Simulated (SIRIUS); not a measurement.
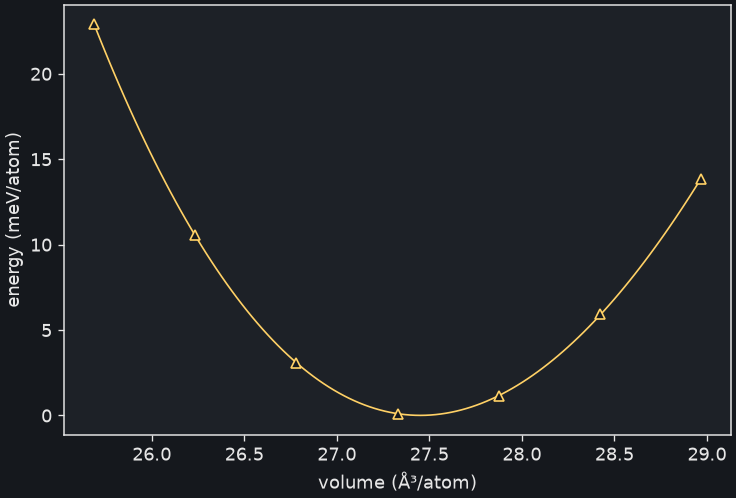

Plotted: energy against volume for ScBi, space group Fm-3m (No. 225).

Cell as given: a = 4.260 Å, b = 4.260 Å, c = 4.260 Å, α = 60.00°, β = 60.00°, γ = 60.00°; 2 atoms.

Method: all-electron LAPW DFT, no spin polarisation; energies at scaled volumes of the given cell, shape and fractions fixed, counted from the fit's minimum, third-order Birch-Murnaghan fit (SIRIUS 7.12.0). Level: PBE.

- k mesh: 8×8×8
- occupations: Fermi–Dirac
- smearing width: 0.05 eV
- potentials: all electron FP LAPW
- program settings: basis apw+lo standard, gk cutoff 3.67 1/bohr, pw cutoff 20 1/bohr

Tabulate the plotted points.

| volume (Å³/atom) | energy (meV/atom) |
| --- | --- |
| 25.69 | 22.88 |
| 26.23 | 10.54 |
| 26.78 | 3.08 |
| 27.33 | 0.08 |
| 27.87 | 1.12 |
| 28.42 | 5.92 |
| 28.97 | 13.85 |

Caveats: spin-orbit coupling left out, heavy elements.

The PBE equation of state behind this (2 atoms in its input) took 11 min on one thread of Arm Neoverse V2. The host was shared with other jobs, which can slow a run.
